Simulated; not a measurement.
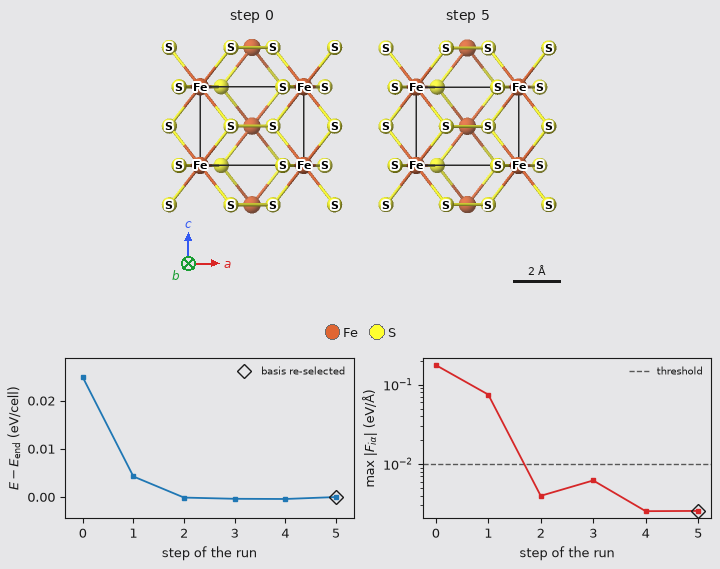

First and last geometry of a relaxation of a crystal of FeS₂ (set up in Pnnm), with the history of the run. The picture is a ball-and-stick view of the cell of the calculation, seen along the b axis.

The run lets cell and atoms move.

Level of theory: Kohn-Sham DFT of a periodic cell, PBE with D3(BJ), built-in PAW.

The input:
```yaml
crystal:
  lattice:
    - [4.44, 0.0, 0.0]
    - [0.0, 5.39, 0.0]
    - [0.0, 0.0, 3.37]
  atoms:
    - { symbol: Fe, position: [0.5, 0.5, 0.5], spin: 3.0 }
    - { symbol: Fe, position: [0.0, 0.0, 0.0], spin: 3.0 }
    - { symbol: S, position: [0.703, 0.125, 0.5] }
    - { symbol: S, position: [0.797, 0.625, 0.0] }
    - { symbol: S, position: [0.297, 0.875, 0.5] }
    - { symbol: S, position: [0.203, 0.375, 0.0] }
hamiltonian:
  xc: pbe
  pseudopotentials: { kind: paw }
  dispersion: d3bj
magnetization:
  spin_polarized: true
kpoints:
  mp_grid: { grid: [6, 5, 8] }
scf:
  occupations: { method: fermi_dirac, width: 0.05 }
output:
  forces: true
  stress: true
  write_density: true
  write_potential: true
  elf: true
  volumetric_format: npy
relax:
  f_tol: 0.01
  max_steps: 40
  cell: { stress_tol: 0.05 }
```

Command:
```bash
dft run input.yaml --threads 2 --pin off --max-ram 5632MiB --backend cpu --events-out ev --progress --plain --runs-dir out
```

**What do the curves and the structures tell?**

It converged. The largest moves relative to the cell, 0.011 Å, are those of S atoms. Fe stays in place. The drawn cell changes as follows: a 4.440 → 4.389 Å (−1.1 %), b 5.390 → 5.358 Å (−0.6 %), c 3.370 → 3.355 Å (−0.5 %); the volume changes by −2.2 %. Some distances before and after: Fe–S 2.243 → 2.221 Å, Fe–S 2.213 → 2.203 Å, S–S 2.251 → 2.244 Å. The space group stays Pnnm (No. 58). After 4 accepted moves (5 points after the start) the energy has fallen by 24.9 meV per cell of the calculation. The largest force component goes from 0.18 to 0.0026 eV/Å. The pressure goes from −3.55 to −0.01 GPa. The SCF was repeated once at an unchanged geometry on a basis and grid sized afresh for the cell, which shifted the energy by 0.4 meV per cell of the calculation at most. The program noted that the starting moments weren't kept.

Limits of the set-up: only the magnetic order of this start and cell was tried (total moment 0.0 μB per cell).

Time and hardware: the PBE+D3(BJ) cell relaxation behind this (6 atoms in its input) took 20 s (wall time) on 2 threads of AMD EPYC 9R45 (Zen 5), with a peak memory of 0.64 GiB. The host was shared, so the time is rough. The program was a development build.
